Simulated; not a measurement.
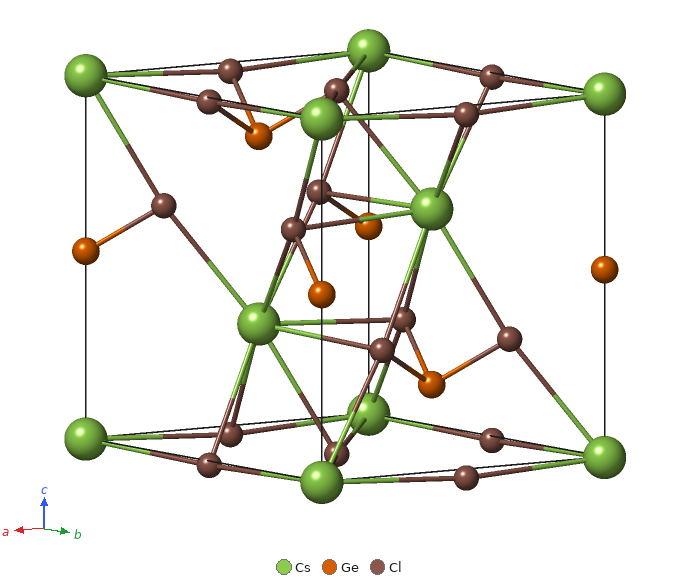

Ball-and-stick drawing of the structure, looking from a general direction. The edges of the conventional unit cell are marked.

CsGeCl3, space group R3m (No. 160), a = 7.72 Å, b = 7.72 Å, c = 9.50 Å, α = 90.00°, β = 90.00°, γ = 120.00°.

Results below were computed with an electronic-structure code, DFT, r2SCAN, plane waves, PAW; the settings were 500 eV cutoff, k-points about 0.29 Å⁻¹ apart, no spin polarisation.

### What does the calculation say: metal or gapped?

A semiconductor at this level, with a gap of 2.43 eV, direct.

### What is the optical dielectric constant?

ε∞ averages 3.5.

Provenance: a structure listed in the Materials Project. Earlier steps of the study, as a rule a relaxation of our own, may have changed the cell and positions, so they can lie some per cent off the listed ones. It went into a calculation with the program.

The run behind this (5 atoms in its input) took 2.2 min of wall time on 4 threads of Arm Neoverse V1, with a peak memory of 1.8 GiB. The host was shared with other jobs. The program was a development build.
